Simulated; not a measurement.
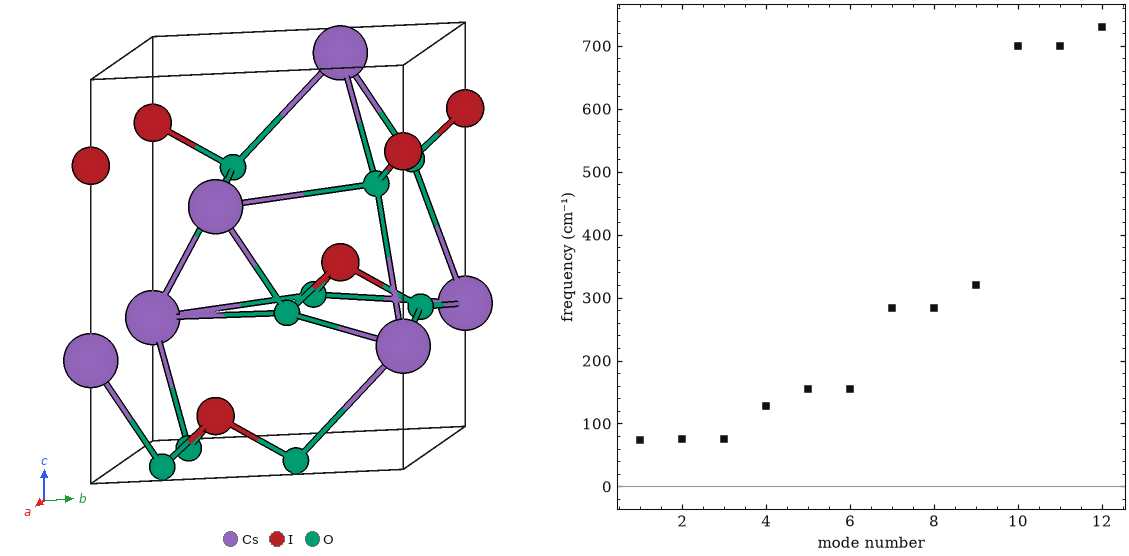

Calculation: harmonic phonon frequencies at the zone centre with atoms at rest in the given cell, without the long-range term of polar modes, the three translations left out, imaginary frequencies are negative; plane waves with PAW datasets, Γ-centred k mesh. Level: PBEsol, no spin polarisation.

| setting | value |
| --- | --- |
| wave cutoff | 420 eV |
| k mesh | 6×6×6 |
| occupations | fixed |
| volume relative to the relaxed cell | 1.02 |
| phonon method | linear response |

Starting cell:
```xyz
5
Lattice="3.2783 1.8927 2.6933 -3.2783 1.8927 2.6933 0.0000 -3.7855 2.6933" Properties=species:S:1:pos:R:3 pbc="T T T"
Cs    0.0000    0.0000    2.4629
I     0.0000    0.0000    6.3579
O     1.4027   -0.8098    5.5093
O     0.0000    1.6197    5.5093
O    -1.4027   -0.8098    5.5093
```

Figure. Zone-centre optical phonon frequencies (the three acoustic modes are left out) for CsIO₃, space group R3m (No. 160). The conventional cell is drawn beside the plot.

No frequency is imaginary, so the structure is stable to these displacements (zone-boundary modes weren't tested here). The highest mode lies at 729.2 cm⁻¹ (without the field of polar modes). The optical modes lie at 74.1, 76.0 (×2), 127.6, 154.7 (×2), 283.0 (×2), 319.9, 700.4 (×2), 729.2 cm⁻¹.

Time and hardware: the PBEsol phonon run behind this needed 3.4 min of wall time on 2 threads (processor not recorded). The program was a development build.
